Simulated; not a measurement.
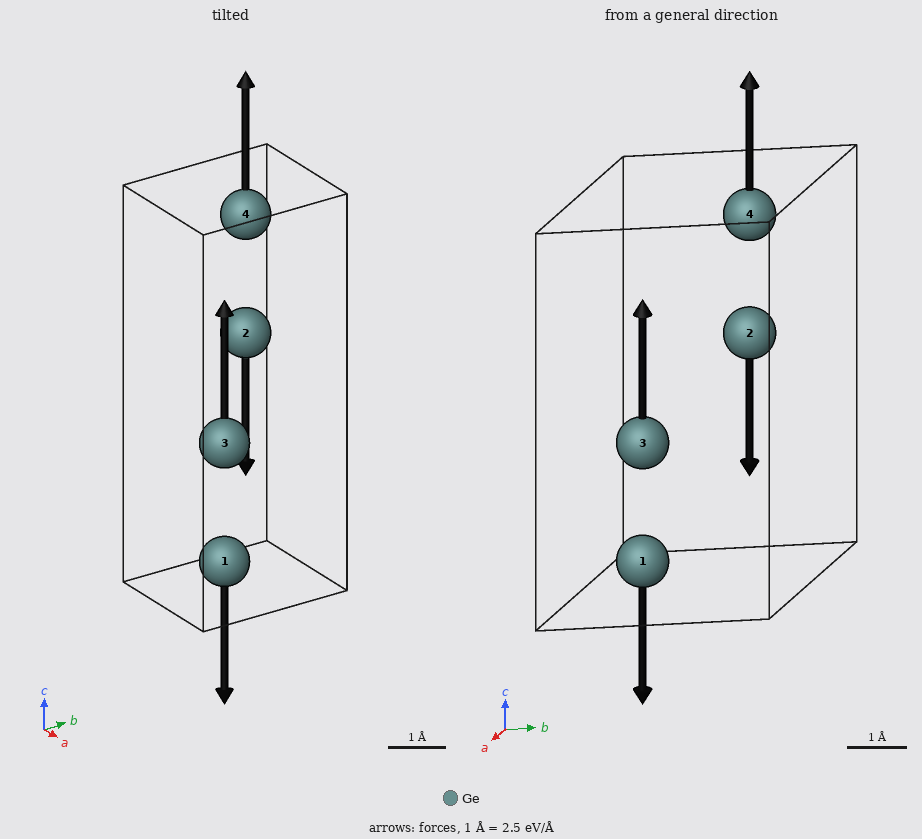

Drawn in the spheres-only manner and seen slightly off an axis and from a general direction. One simulation cell is framed, with atoms on its boundary repeated. The arrows are the computed forces on the atoms.

System: Ge. Method used: DFT PBEsol, scalar-relativistic, plane waves, PAW. It ran with an energy cutoff of 420 eV, k-grid 12×12×6, Gaussian smearing of 0.1 eV, no spin polarisation.

**Does the picture show a structure at its energy minimum?**

No. The atoms still feel forces of up to about 5.5 eV/Å, far above a usual threshold of 0.01 to 0.03 eV/Å.

**Identify the atom with the maximum force.**

All Ge atoms, about 5.5 eV/Å.

Starting structure: a structure listed in the Materials Project. The cell was then strained or its atoms displaced on purpose. An electronic-structure calculation with the program was run on it.

Timing: the PBEsol single point behind this (4 atoms in its input) needed 37 s of wall time on one thread (processor not recorded). Command: `dft run input.yaml --threads 1 --pin off --max-ram 1331MiB --backend cpu --events-out ev --progress --plain --runs-dir out`. The program was a development build.
